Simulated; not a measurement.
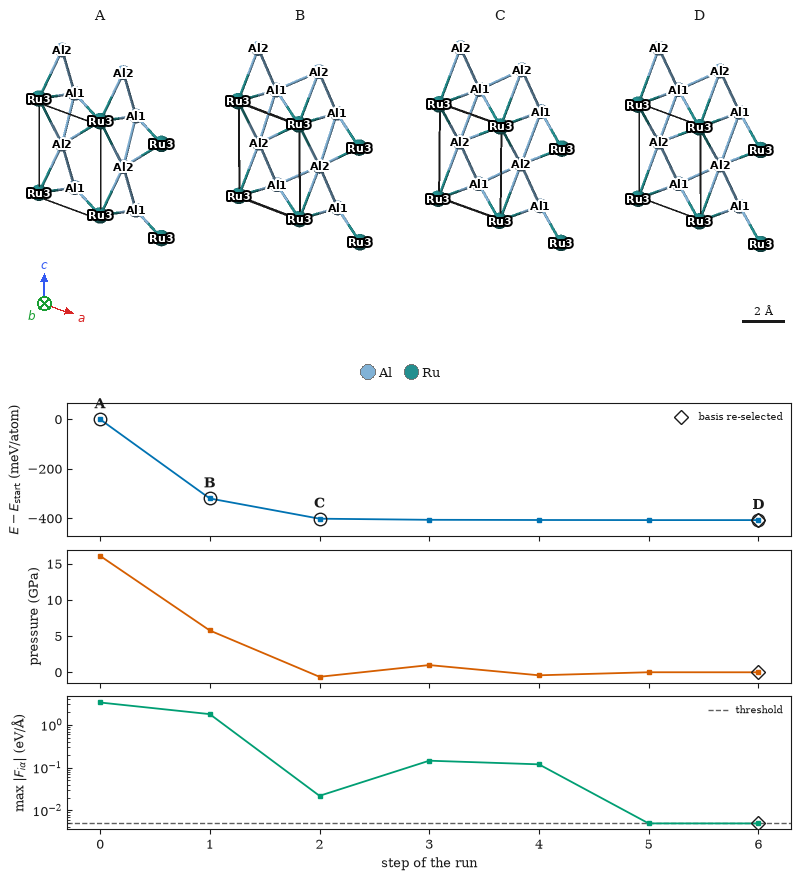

Frames of a relaxation of solid Al₂Ru (set up in P1), marked on the history of the run. The picture is a ball-and-stick view of the cell of the calculation, reduced to other axes, repeated 2 × 1 × 2 with one cell outlined, seen along the b axis. Lengths and directions refer to the drawn axes.

Case: cure: more steps.

Level of theory: DFT PBEsol, scalar-relativistic, plane waves, PAW. Set-up: plane-wave cutoff 420 eV; k-point mesh 10 × 10 × 10; occupations gaussian; smearing width 0.1 eV; no spin polarisation; cell and atoms relaxed; force threshold 0.005 eV/Å; at most 100 steps.

What happens along the run?

Answer. After 5 accepted moves (6 points after the start) the energy has fallen by 407 meV per atom. Largest force component: 3.3 eV/Å at the start, 0.005 eV/Å at the end. The pressure goes from 16.11 to 0.01 GPa. At 1 point the geometry stayed and the basis and grid were re-selected for the new cell (energy shift of less than 0.05 meV per atom at most each time). The largest move relative to the cell is that of Al1, 0.29 Å along [3 −1 3]. By element the largest moves are Al 0.29 Å, Ru 0.28 Å. Cell: a = b unchanged at 3.121 Å, c 4.764 → 4.754 Å (−0.2 %). Volume −0.2 %. Near-neighbour distances that change, for instance: Al1–Ru3 3.397 → 2.871 Å, Al1–Al2 3.118 → 2.686 Å, Al2–Ru3 2.975 → 2.582 Å, Al1–Ru3 (another image) 2.242 → 2.582 Å. The space group (tolerance 0.01 Å) goes from P1 (No. 1) to I4/mmm (No. 139). The run took 4.1 min on 1 thread of Arm Neoverse V1, on a shared host, peak memory 0.59 GiB. Energy changes below include the shifts from bases selected anew. From step 0 to 1: Al1 moves most (0.19 Å), volume −1.3 %, energy −319 meV per atom. From step 1 to 2: Ru3 moves most (0.14 Å), volume +1.6 %, energy −81.6 meV per atom. From step 2 to 6: volume −0.4 %, energy −5.6 meV per atom.

```tsv
step	E − E(0), meV/atom	largest force component, eV/Å	pressure, GPa	volume, Å³/atom	note
0	0.00	3.3403	16.11	13.706	
1	-319.36	1.7851	5.79	13.524	
2	-400.97	0.0219	-0.61	13.736	
3	-405.48	0.1452	1.01	13.602	
4	-406.24	0.1194	-0.40	13.717	
5	-406.62	0.0050	0.02	13.676	
6	-406.61	0.0050	0.01	13.676	same geometry, new basis
```
